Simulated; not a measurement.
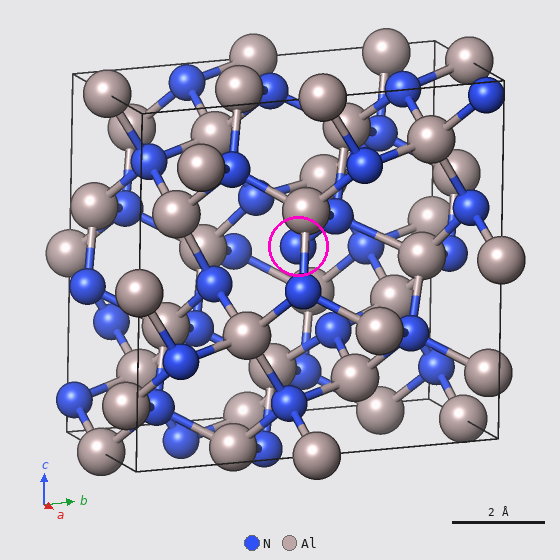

Structure drawing (ball-and-stick), viewed slightly off an axis. The supercell is outlined; an atom on or near a face, edge or corner is repeated at each equivalent position. The host is AlN, in a cell of 48 sites, and the cell is neutral. A ring marks the defect's site.

What imperfection does the supercell contain?

Nitrogen on an aluminium site (an antisite). It is bonded to one N at about 1.3 Å.

The atoms were relaxed in the host's cell with DFT PBE, scalar-relativistic, plane waves, PAW.

A run of the PBE relaxation behind this (48 atoms in its input) needed 1.9 min (wall time) on 4 threads of Arm Neoverse V1, with a peak memory of 1 GiB. The machine was shared with other jobs. The program was a development build.
